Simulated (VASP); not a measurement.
This input was run:

POSCAR:
```
HfS2
1.0
    3.6063190000      0.0000000000      0.0000000000
   -1.8031590000      3.1231640000      0.0000000000
    0.0000000000      0.0000000000      5.7700220000
Hf S
1 2
Direct
    0.0000000000      0.0000000000      0.0000000000
    0.6666667000      0.3333333000      0.7476420000
    0.3333333000      0.6666667000      0.2523580000
```

INCAR.step1:
```
SYSTEM = HfS2
  PREC = Accurate
  ENCUT = 520
  EDIFF = 1E-6
  ISMEAR = 0
  SIGMA = 0.02
  LREAL = .FALSE.
  LASPH = .TRUE.
  NELM = 100
  ALGO = Normal
  ISIF = 2
  LWAVE = .FALSE.
  LCHARG = .TRUE.
  LMAXMIX = 4
  GGA = PE
```

KPOINTS.step1:
```
Automatic mesh
0
G
  9 9 6
  0 0 0
```

INCAR.step2:
```
SYSTEM = HfS2
  PREC = Accurate
  ENCUT = 520
  EDIFF = 1E-6
  ISMEAR = 0
  SIGMA = 0.05
  LREAL = .FALSE.
  LASPH = .TRUE.
  NELM = 100
  ALGO = Normal
  ISIF = 2
  LWAVE = .FALSE.
  LCHARG = .FALSE.
  LMAXMIX = 4
  GGA = PE
  ICHARG = 11
```

KPOINTS.step2:
```
path GMKGALHA,LM,KH
10
line-mode
reciprocal
 0.0000000000  0.0000000000  0.0000000000  G
 0.5000000000  0.0000000000  0.0000000000  M

 0.5000000000  0.0000000000  0.0000000000  M
 0.3333333333  0.3333333333  0.0000000000  K

 0.3333333333  0.3333333333  0.0000000000  K
 0.0000000000  0.0000000000  0.0000000000  G

 0.0000000000  0.0000000000  0.0000000000  G
 0.0000000000  0.0000000000  0.5000000000  A

 0.0000000000  0.0000000000  0.5000000000  A
 0.5000000000  0.0000000000  0.5000000000  L

 0.5000000000  0.0000000000  0.5000000000  L
 0.3333333333  0.3333333333  0.5000000000  H

 0.3333333333  0.3333333333  0.5000000000  H
 0.0000000000  0.0000000000  0.5000000000  A

 0.5000000000  0.0000000000  0.5000000000  L
 0.5000000000  0.0000000000  0.0000000000  M

 0.3333333333  0.3333333333  0.0000000000  K
 0.3333333333  0.3333333333  0.5000000000  H
```

System: CdI2-type HfS₂, space group P-3m1, 3 atoms in the cell.

Method: PBE, VASP PAW PBE potentials, release 64 (Hf_pv, S), no spin polarisation, no spin-orbit coupling, 9×9×6 k mesh, 520 eV cutoff, Gaussian smearing of 0.02 eV (VASP 6.6.1).

Predict the main features of the density of states.

There is a gap; over the k points computed it is 0.88 eV (indirect; the smallest direct gap on the k mesh is 1.81 eV). Within the window shown, the tallest peak of the filled states lies 2.6 eV under the valence-band top, at about 4.7 states per eV and cell.

Spin-orbit coupling is left out, which matters for Hf. LDA, GGA and most meta-GGA functionals understate gaps. The cell was derived from a database entry in an earlier step, so it needn't be the measured one.

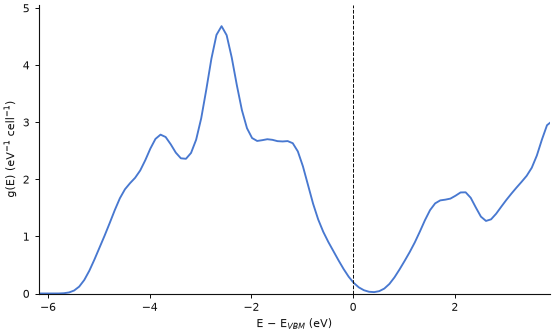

Density of states. Energies are counted from the top of the valence band. The DOS curve is built from the levels of the k mesh with Gaussians 0.55 eV wide, which also blur the band edges; ripples of that width can come from the mesh.

Cost: the PBE band structure behind this (3 atoms in its input) took 42 s on one MPI rank of Intel Xeon 6975P-C (Granite Rapids). Launch command: `mpirun -np 1 vasp_std > vasp.out`. The host was shared, so the time is rough.
